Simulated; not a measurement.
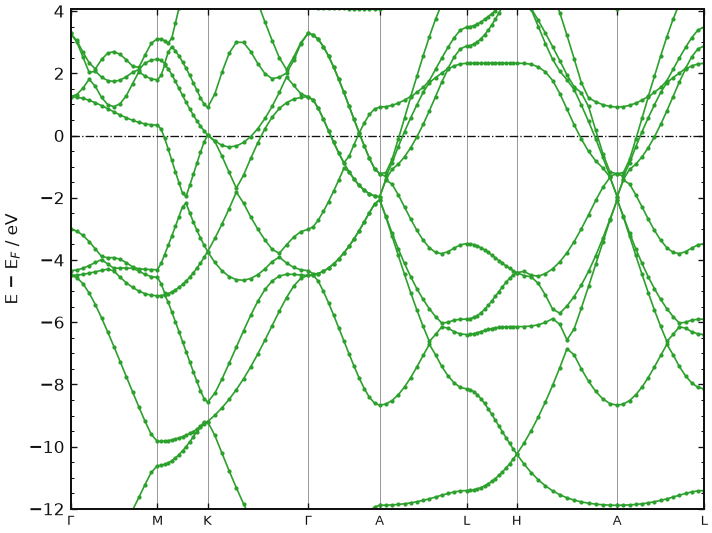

What does this figure show?

Band structure of NbB₂, space group P6/mmm, 3 atoms in the cell. Computed with an electronic-structure code: DFT, PBEsol, PAW with the program's default frozen-core files, scalar-relativistic, no spin polarisation, 15×15×13 k mesh. Energies are counted from the Fermi level. The path runs straight from each named point to the next.

A metal: 3 bands cross the Fermi level along this path. At Γ the nearest levels lie 3.02 eV below and 1.25 eV above the Fermi level.

Time and hardware: the run behind this (3 atoms in its input) took 21 s of wall time on one thread of Arm Neoverse V2, with a peak memory of 0.38 GiB. The host was shared, and the program was a development build.
